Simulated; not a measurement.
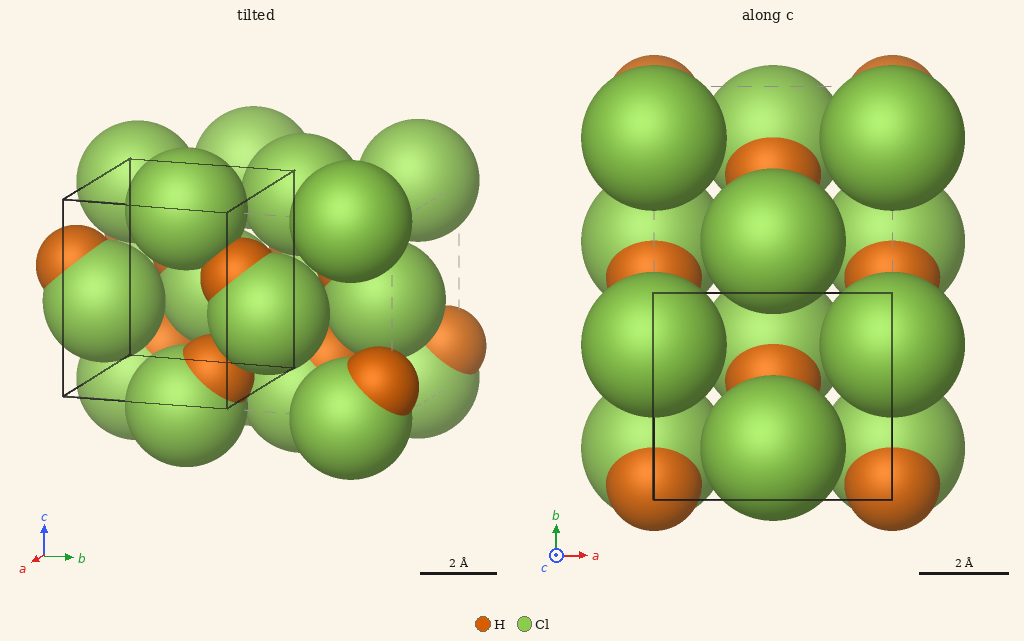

Structure drawing (space-filling), viewed slightly off an axis and along the c axis. The drawing covers 1×2×1 cells, and the solid lines enclose one conventional unit cell.

HCl, space group Cmc2_1 (No. 36), a = 5.36 Å, b = 4.65 Å, c = 5.37 Å, α = 90.00°, β = 90.00°, γ = 90.00°.

Run with DFT PBE+D3(BJ), scalar-relativistic, plane waves, PAW and these settings: plane waves up to 420 eV, k-points about 0.30 Å⁻¹ apart, Gaussian smearing of 0.05 eV, no spin polarisation.

Q: What is the band gap, if any?

A: An insulator at this level, with a gap of 6.07 eV on the k-mesh (the true edges may lie between mesh points, so the gap can be somewhat smaller).

Q: What is the computed pressure?

A: The computed pressure is 8.5 GPa (compressed: it would expand). The stress isn't hydrostatic: its largest component is 12.7 GPa in size.

Its origin is a structure as deposited in the Crystallography Open Database. The cell was then strained or its atoms displaced on purpose. It went into a calculation with the program.

At this level of theory the cell isn't at rest (compressed, at 8 GPa and force components up to 2.7 eV/Å), so its distances can differ from those at equilibrium, the more so the softer the solid.

The PBE+D3(BJ) single point behind this (4 atoms in its input) took 2.6 s of wall time on one thread (processor not recorded). The program was a development build.
